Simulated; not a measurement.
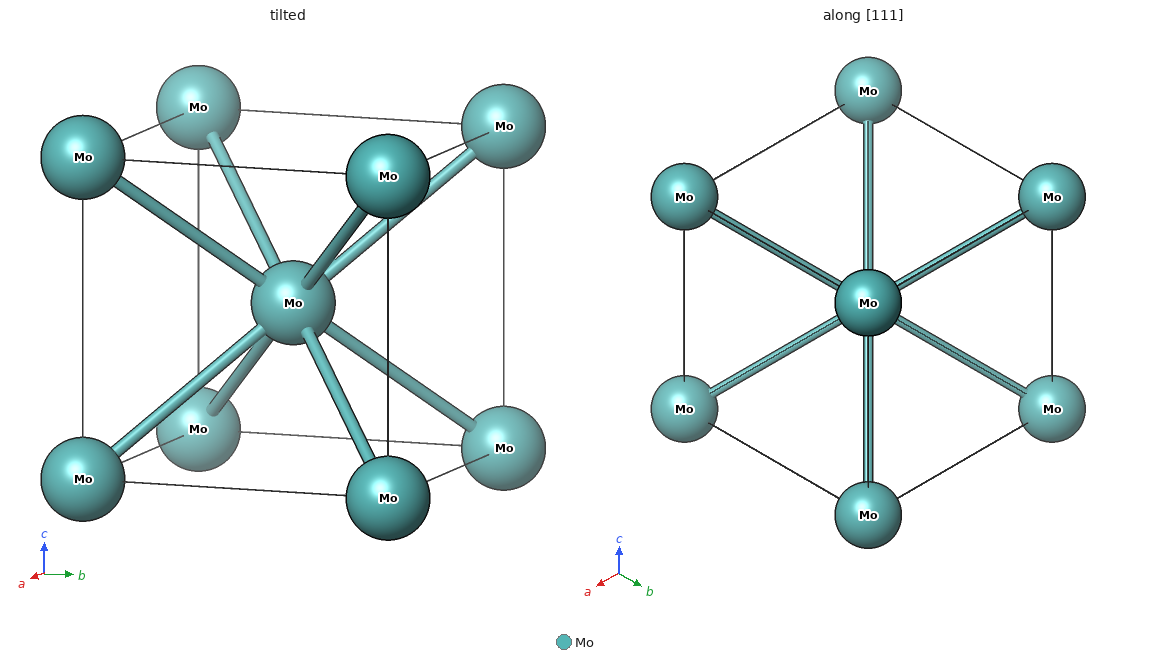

View slightly off an axis and along [111], drawn as a ball-and-stick model. Thin lines show the conventional unit cell, with boundary atoms drawn in all their periodic places.

The element is molybdenum. The atoms follow space group Im-3m (No. 229); the Bravais lattice is body-centred cubic. The prototype is body-centred cubic (W type). The cell holds two atoms. Each Mo has eight Mo in a cubic arrangement. Not all metal-metal contacts are counted. The bonds build a three-dimensional framework.

Its origin is a structure as deposited in the Crystallography Open Database. Relaxation method: DFT LDA, scalar-relativistic, plane waves, PAW.

The LDA cell relaxation behind this took 1.9 min of wall time on one thread of Intel Xeon Platinum 8488C (Sapphire Rapids), with a peak memory of 0.75 GiB. The host was shared with other jobs. The program was a development build.
